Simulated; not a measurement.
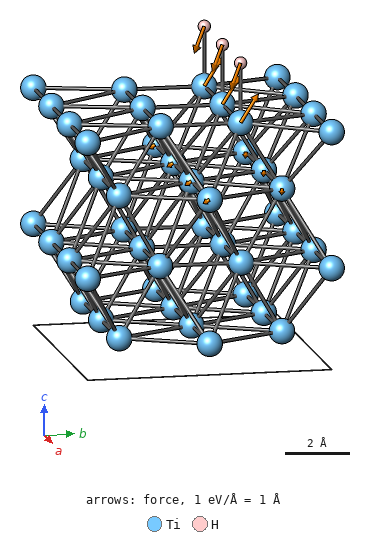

Starting geometry of a slab of composition Ti$_{12}$H (cut from the P6/mmm phase) with the computed forces as orange arrows. The picture is a ball-and-stick view of the 3 × 1 repeat of the cell, outlined in the plane, without the vacuum, seen slightly off an axis.

Case: H put at a top Ti site. The slab is the (1 1 0) face of Ti with H on it. 6 atoms are held fixed.

Computed with an electronic-structure code, DFT PBEsol, scalar-relativistic, plane waves, PAW. Settings: plane-wave cutoff 420 eV; k-point mesh 10 × 4 × 1; occupations gaussian; smearing width 0.1 eV; no spin polarisation; dipole correction; atoms relaxed in a fixed cell; force threshold 0.03 eV/Å; at most 70 steps.

Is this structure relaxed? If not, where do the atoms go?

It isn't relaxed: the largest force vector, on a Ti atom, is 1.10 eV/Å. The final displacements follow the starting forces only in part (cosine between the two patterns 0.44). The atom that moves furthest is the H atom (1.38 Å at 68° to the normal (−c side)). Largest moves by element: H 1.38 Å, Ti 0.03 Å. The cell doesn't change. Some distances before and after: H–Ti 3.202 → 1.880 Å, Ti–Ti 2.546 → 2.592 Å, H–Ti 1.920 → 1.880 Å, Ti–Ti 2.662 → 2.639 Å. New near contacts form: H–Ti (3.20 → 1.88 Å). Over 9 geometry steps the energy falls by 1.033 eV per cell of the calculation. Largest force component left free by the constraints: 0.93 eV/Å at the start, 0.0046 eV/Å at the end.

Limits of the set-up: the periodic images lie only 2.8 Å apart, so the values are limited by the cell's size.

The PBEsol relaxation behind this (13 atoms in its input) took 10 min on 2 threads of Intel Xeon at 2.7 GHz, with a peak memory of 1.3 GiB. Command: `dft run input.yaml --threads 2 --pin off --max-ram 5120MiB --backend cpu --events-out ev --progress --plain --runs-dir out`. The host was shared, and the program was a development build.
